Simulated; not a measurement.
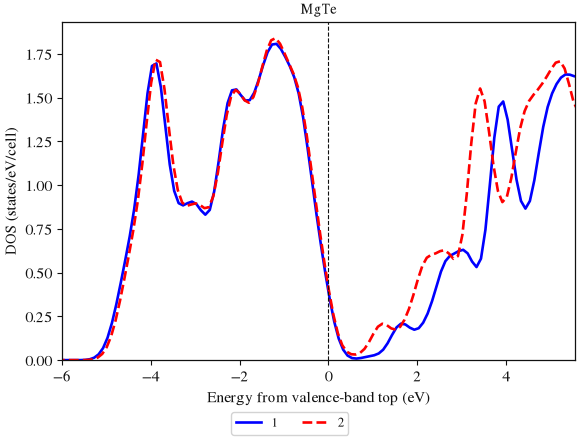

Total densities of states of rocksalt MgTe, space group Fm-3m (No. 225), 2 atoms in the primitive cell (cubic a = 5.945 Å), by two methods on the same cell. The DOS curves are built from the levels of the k mesh with Gaussians 0.55 eV wide, which also blur the band edges; ripples of that width can come from the mesh. Each is counted from its own valence-band top.

Q: Which curve is which? The methods: RPBE, r2SCAN.

A: 1 is r2SCAN; 2 is RPBE. r2SCAN gives a gap of 1.00 eV and RPBE gives a gap of 0.55 eV.

Settings. r2SCAN: built-in PAW, no spin polarisation, no spin-orbit coupling, 8×8×8 k mesh, 500 eV cutoff, Fermi-Dirac smearing of 0.05 eV. RPBE: built-in PAW, no spin polarisation, no spin-orbit coupling, 8×8×8 k mesh, 420 eV cutoff, Fermi-Dirac smearing of 0.05 eV.

Gaps are the smallest over all k points computed. Spin-orbit coupling is left out, which matters for Te. The PAW data sets were made with another functional. LDA, GGA and most meta-GGA functionals understate gaps. The usual form of MgTe is wurtzite or NiAs-type.

Wall times with 2 atoms in the input: RPBE band structure, 2.1 s on 2 threads of Arm Neoverse V2; r2SCAN band structure, 9.8 s on 2 threads of Intel Xeon Platinum 8375C (Ice Lake). The times give a sense of scale, and aren't a controlled comparison. The hosts were shared with other jobs. The program was a development build.
